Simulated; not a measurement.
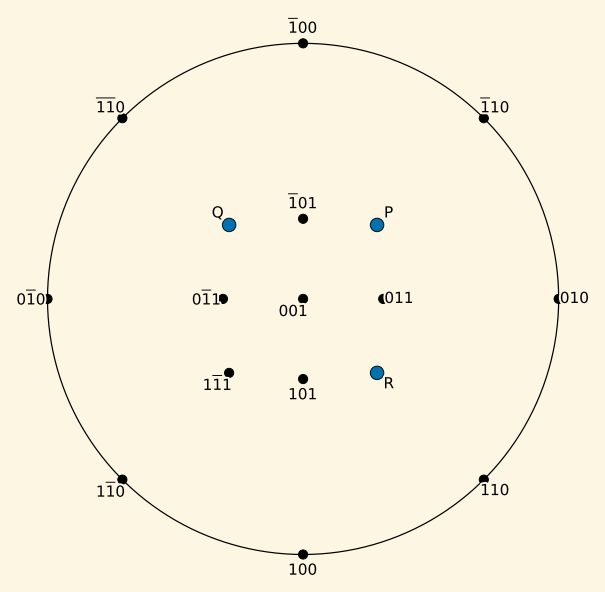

Stereographic projection of plane normals (upper hemisphere) centred on (0 0 1). Crystal: RhO2, the end point of a relaxation at fixed volume with DFT PBE, scalar-relativistic, plane waves, PAW. Symmetry computed with spglib at a tolerance of 0.002 Å; standard conventional cell.

a = 4.417 Å, b = 4.417 Å, c = 3.071 Å, α = 90.00°, β = 90.00°, γ = 90.00°.

Index the poles marked P, Q, R.

Answer. P is (−1 1 1), 44.5° from the centre; Q is (−1 −1 1), 44.5° from the centre; R is (1 1 1), 44.5° from the centre.

What is the angle between the normals of (1 1 1) and (−1 1 0), and what are their d_hkl = 1/|g|?

Answer. 90.0°; d = 2.190 Å and 3.123 Å.

Time and hardware: the PBE fixed-volume relaxation behind this (6 atoms in its input) needed 36 s of wall time on one thread of Arm Neoverse V2. The host was shared with other jobs. The program was a development build.
